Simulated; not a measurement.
Input file:

```
crystal:
  lattice:
    - [-2.06590889, 2.06590889, 4.08913398]
    - [2.06590889, -2.06590889, 4.08913398]
    - [2.06590889, 2.06590889, -4.08913398]
  atoms:
    - { symbol: Ti, position: [0.75, 0.25, 0.5] }
    - { symbol: Ti, position: [0.5, 0.5, 0.0] }
    - { symbol: Ti, position: [0.25, 0.75, 0.5] }
    - { symbol: O, position: [0.75588486, 0.75588486, 0.0] }
    - { symbol: O, position: [0.5, 0.0, 0.5] }
    - { symbol: O, position: [0.24411514, 0.24411514, 0.0] }
    - { symbol: O, position: [0.0, 0.5, 0.5] }
hamiltonian:
  xc: pbesol
  pseudopotentials: { kind: paw }
kpoints:
  mp_grid: { grid: [9, 9, 9] }
scf:
  occupations: { method: fermi_dirac, width: 0.05 }
output:
  forces: true
  stress: true
  eigenvalues: true
  write_density: true
  write_potential: true
  elf: true
  volumetric_format: npy
relax:
  f_tol: 0.01
  max_steps: 40
  cell: { stress_tol: 0.05, p_target: 2.0 }
```

Launched as:

```sh
dft run input.yaml --threads 4 --pin off --max-ram 11264MiB --backend cpu --events-out ev --progress --plain --runs-dir out
```

Below, planes, directions and counts refer to the conventional cell (a = 4.09 Å, b = 4.09 Å, c = 8.07 Å, α = 90.00°, β = 90.00°, γ = 90.00°).

The fields are those of the run's last geometry, not of the input's.

Space group I4/mmm; a cell that goes back to a database of computed crystals (as listed there, or changed since), not necessarily the ambient phase.

These are results of an electronic-structure code, Kohn-Sham DFT of a periodic cell, PBEsol, built-in PAW, not measurements.

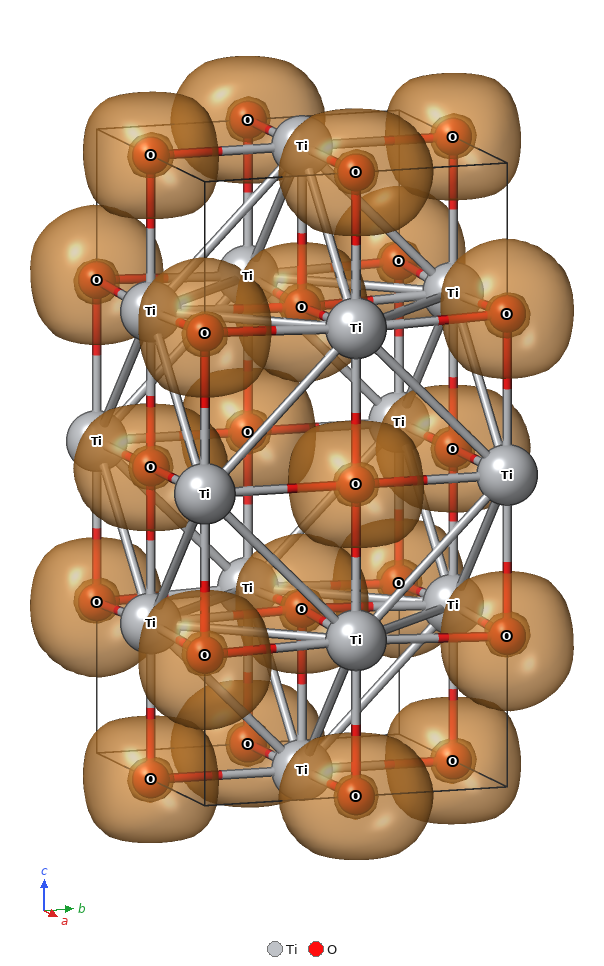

Ti3O4. Isosurface of the electron localisation function at 0.6 (orange), seen slightly off an axis. Only the valence region is drawn (cores and ρ < 0.01 e/Å³ removed). Sticks mark near contacts.

What do the ELF domains correspond to?

At this value the surface marks out eight regions wrapped around O (the valence shell of each), counted in one cell of 14 atoms. Any copies at cell faces, edges or corners count once. Profiles from the grid: Ti–O (2.02 Å): the ELF peaks at about 0.80 in the valence shell of O, 0.6 Å from its nucleus, and is about 0.15 at the midpoint: no localised pair shows between them. Ti–Ti (2.87 Å): the ELF is about 0.15 at the midpoint (no localised pair shows between them).

Metal or insulator at this level of theory?

It has no gap at the Fermi level in this calculation; for some compounds with open d or f shells that is a failure of the functional, or of the magnetic order tried, and not a property.

Time and hardware: the PBEsol cell relaxation behind this (7 atoms in its input) took 24 s on 4 threads of Arm Neoverse V2, with a peak memory of 0.46 GiB. The host was shared with other jobs. The program was a development build.
